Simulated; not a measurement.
Consider Al$_{2}$Ru.

```
Al Ru
1.0
     0.00000    7.97530    0.00000
     0.00000    0.00000    8.77016
     4.70114    0.00000    0.00000
Al Ru
16 8
Direct
  0.07895 0.26388 0.26865
  0.57895 0.26388 0.76865
  0.07895 0.76388 0.76865
  0.57895 0.76388 0.26865
  0.42105 0.23612 0.26865
  0.92105 0.23612 0.76865
  0.42105 0.73612 0.76865
  0.92105 0.73612 0.26865
  0.17105 0.01388 0.01865
  0.67105 0.01388 0.51865
  0.17105 0.51388 0.51865
  0.67105 0.51388 0.01865
  0.32895 0.48612 0.01865
  0.82895 0.48612 0.51865
  0.32895 0.98612 0.51865
  0.82895 0.98612 0.01865
  0.25000 0.25000 0.74004
  0.75000 0.25000 0.24004
  0.25000 0.75000 0.24004
  0.75000 0.75000 0.74004
  0.00000 0.00000 0.49004
  0.50000 0.00000 0.99004
  0.00000 0.50000 0.99004
  0.50000 0.50000 0.49004
```

Space group Fdd2; a cell that goes back to a database of computed crystals (as listed there, or changed since), not necessarily the ambient phase; not relaxed (largest force 0.3 eV/Å); computed without spin polarisation.

The calculation used an electronic-structure code, DFT PBEsol, scalar-relativistic, plane waves, PAW.

**What can the converged valence pseudo-density and electron localisation function tell about the bonding?**

Al–Ru (2.53 Å): ρ is about 0.41 e/Å³ halfway; the ELF is about 0.45 at the midpoint.
Al–Al (2.59 Å): ρ at the midpoint is about 0.25 e/Å³; the ELF peaks at about 0.65 between the atoms.
Al–Ru (2.63 Å): ρ at the midpoint is about 0.35 e/Å³; the ELF is about 0.40 at the midpoint.
Al–Al (2.74 Å): the density is about 0.21 e/Å³ at the midpoint; the ELF is about 0.50 at the midpoint.

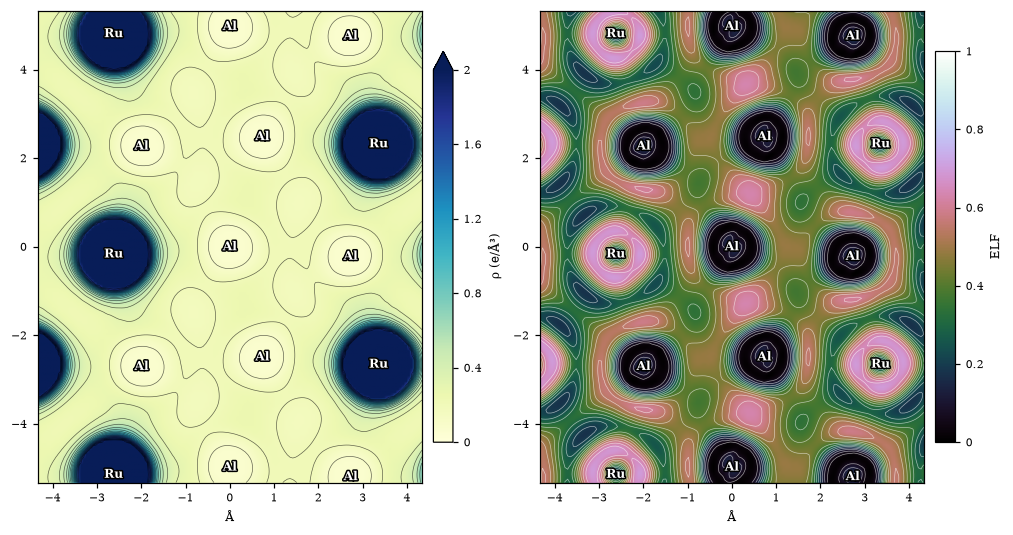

Computed valence pseudo-density and electron localisation function on the (011̄) plane of the conventional cell, in this order. 

Cost: the PBEsol single point behind this (6 atoms in its input) needed 12 s (wall time) on 2 threads of Intel Xeon 6975P-C (Granite Rapids), with a peak memory of 0.62 GiB. Command: `dft run input.yaml --threads 2 --pin off --max-ram 5120MiB --backend cpu --events-out ev --progress --plain --runs-dir out`. The host was shared with other jobs. The program was a development build.
